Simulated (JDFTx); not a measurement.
## A series of single points on InAs

System: InAs (F-43m, 2 atoms in the cell).
Method: Kohn-Sham DFT of a periodic cell, LDA, PseudoDojo-SR-LDA-0.4.1-standard, no spin polarisation (JDFTx 1.7.0 (patched build)).

The 7 runs differ only in the geometry, by an even scaling of the cell at fixed fractional positions. The structure derives from an entry of the Crystallography Open Database.

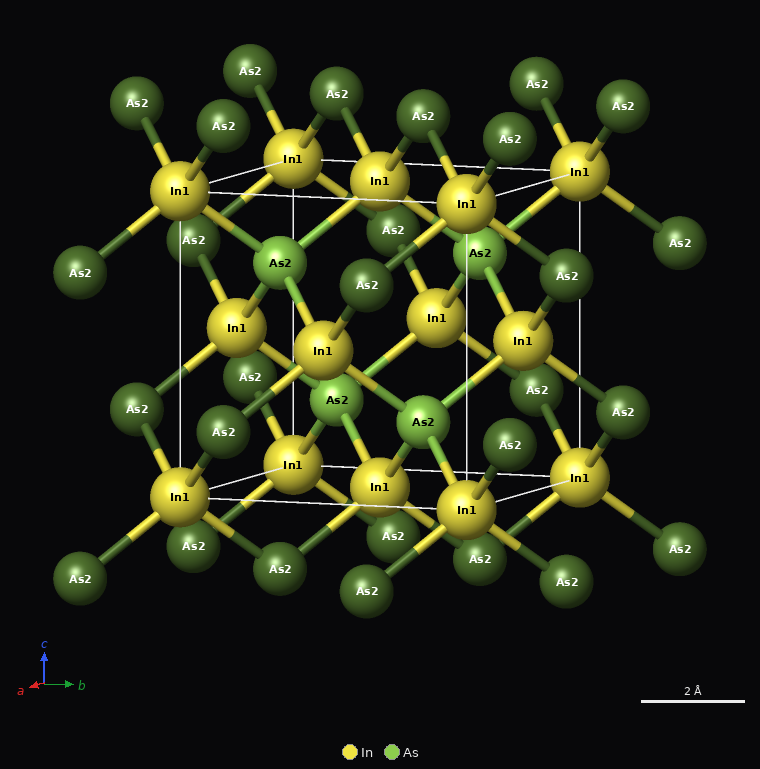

Figure 1. The structure of run 4 (ball-and-stick view of the cell 4 times as large as that of the calculation, set on its symmetry axes, seen slightly off an axis; neighbours outside the cell are drawn fainter; atoms are numbered from 1 in the order of the input).

### Input of run 4
```
lattice \
    0.0000000000     5.7031934441     5.7031934441 \
    5.7031934441     0.0000000000     5.7031934441 \
    5.7031934441     5.7031934441     0.0000000000
coords-type Cartesian
ion In     0.0000000000     0.0000000000     0.0000000000 1
ion As     8.5547901662     8.5547901662     8.5547901662 1

ion-species pseudo/In.upf
ion-species pseudo/As.upf
elec-cutoff 40 320
elec-ex-corr lda-PW
kpoint-folding 8 8 8
elec-smearing Fermi 0.0018374661
elec-n-bands 21
electronic-SCF nIterations 100 energyDiffThreshold 1e-09
electronic-minimize nIterations 30 energyDiffThreshold 1e-7
forces-output-coords Cartesian

dump-name run.$VAR
dump End Ecomponents EigStats BandEigs Kpoints Forces Stress ElecDensity Dtot KEdensity
```

Command:
```bash
jdftx -c 1 -i InAs.in -o InAs.out
```

Run 6 differs from it as follows:
```diff
-    0.0000000000     5.7031934441     5.7031934441 \
-    5.7031934441     0.0000000000     5.7031934441 \
-    5.7031934441     5.7031934441     0.0000000000
+    0.0000000000     5.7782440697     5.7782440697 \
+    5.7782440697     0.0000000000     5.7782440697 \
+    5.7782440697     5.7782440697     0.0000000000
-ion As     8.5547901662     8.5547901662     8.5547901662 1
+ion As     8.6673661045     8.6673661045     8.6673661045 1
```

### Results, with one run withheld

```tsv
run	volume per atom (Å³)	free energy per atom, from the lowest run given (meV)	pressure (GPa)
1	25.840	16.59	3.71
2	26.389	6.17	2.15
3	26.939	0.83	0.76
4	27.489	0.00	−0.48
5	28.039	3.19	−1.58
6	28.588	?	?
7	29.138	19.93	−3.44
```

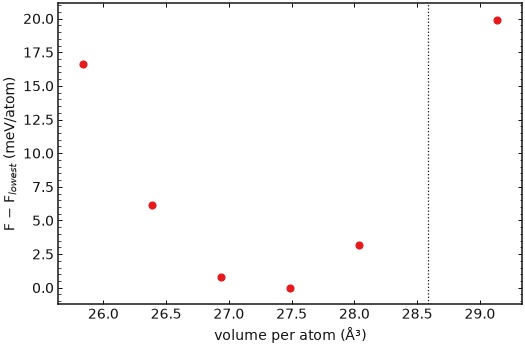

Figure 2. Free energy per atom of the runs given; the dotted line marks run 6.

Fit the runs given and predict run 6.

A cubic polynomial in V^(−2/3) (the Birch–Murnaghan form), fitted to the 6 runs given, misses them by at most 0.01 meV per atom. With x = V^(−2/3) − 0.11038 Å⁻², it reads F = −0.18144 + 260.28 x + 9.534e+05 x² + 3.3592e+06 x³ (meV per atom). At run 6 it gives 9.96 meV per atom, and the run itself gives 9.96. The slope of the fit gives a pressure −dF/dV of −2.46 GPa there, and the run prints −2.57 GPa. The two needn't agree exactly: the fit is approximate, and the printed stress is taken on a finite basis. The fit has its minimum at 27.319 Å³ per atom, where V d²F/dV² gives 60.3 GPa: the bulk modulus at this level, since symmetry fixes the shape and the positions.

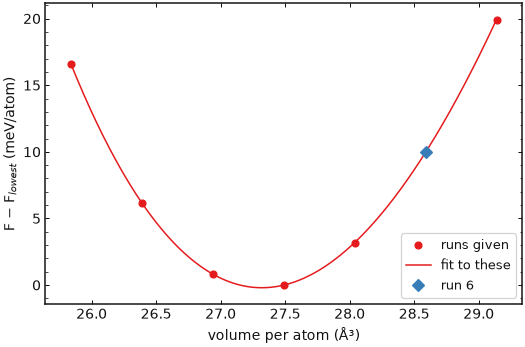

Figure 3. The fit and the withheld run.

### Some lines of the output (run 6)
```
[...]
unit cell volume = 385.849
     Etot =     -152.9436007807307760
        F =     -152.9436213692791000
	HOMO-LUMO gap: +0.026324
	Optical gap  : +0.038520 at state 1 ( [ +0.000000 +0.000000 +0.125000 ] spin 0 )
```

Run times: 7 timed runs behind this (LDA equation of state; inputs of 2 atoms) took 2.3 to 2.5 min of wall time each (median 2.4 min), on one thread of Arm Neoverse V2. The hosts were shared with other jobs.
